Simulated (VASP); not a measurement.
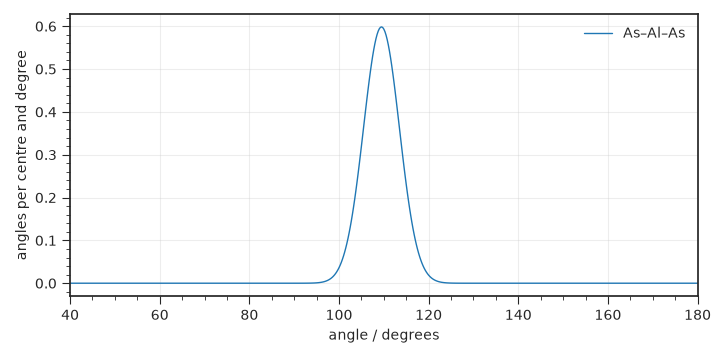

Bond-angle distributions computed from the structure of AlAs; each angle is a Gaussian of σ = 4.0°. Bonds counted: Al–As up to 2.93 Å. Structure used: an entry of the Crystallography Open Database, as set up for an electronic-structure calculation.

Q: Where do the angles cluster?

A: As–Al–As: 109° (6 per centre)

Q: What coordination geometry do the angles point to, counting the bonds named above alone?

A: Al has 4 As neighbours in a tetrahedral arrangement.

The structure has space group F-43m (No. 216); other forms of this composition would give other results.

Cost: the PBE single point behind this (2 atoms in its input) took 10 s on one MPI rank of Intel Xeon Platinum 8488C (Sapphire Rapids). Command: `mpirun -np 1 vasp_std > vasp.out`. The host was shared with other jobs, which can slow a run.
